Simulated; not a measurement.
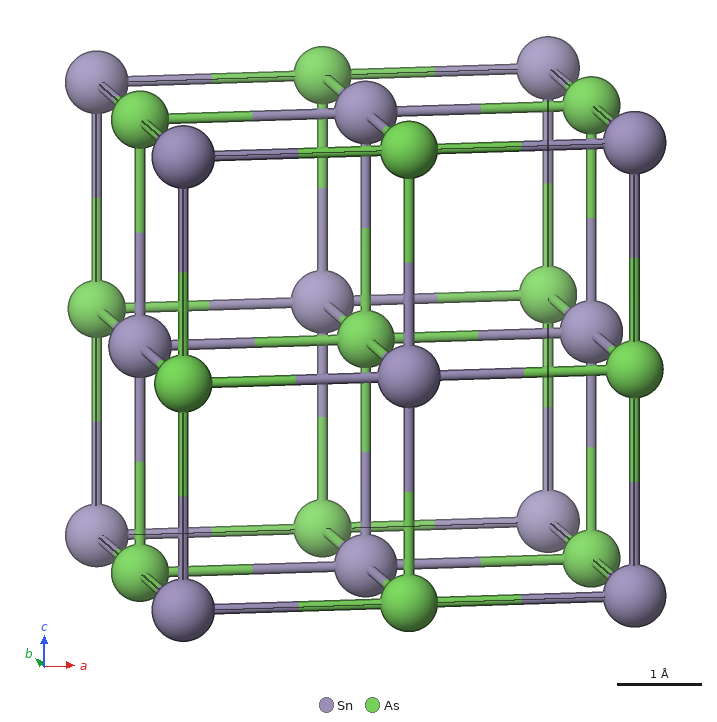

Drawn in the ball-and-stick manner and seen slightly off an axis. The conventional unit cell is drawn as a box.

Treated as bonds: As–Sn up to 3.35 Å (cut-off distances).

### Count the atoms and give the formula.

SnAs. The cell holds 4 Sn, 4 As, counting shared atoms by their share.

### To which lattice type does it belong?

Face-centred cubic.

### What is the Hermann-Mauguin symbol of the space group?

Fm-3m (No. 225), with Sn on 4a and As on 4b.

### Does the bonding give isolated units, chains, sheets or a framework?

The bonds build a three-dimensional framework.

The initial geometry was a structure as deposited in the Crystallography Open Database. The cell was then strained or its atoms displaced on purpose. It was run through an electronic-structure code as a DFT input.

The PBEsol phonon run behind this took 49 s of wall time on one thread of Arm Neoverse V2, with a peak memory of 0.85 GiB. The host was shared, and the program was a development build.
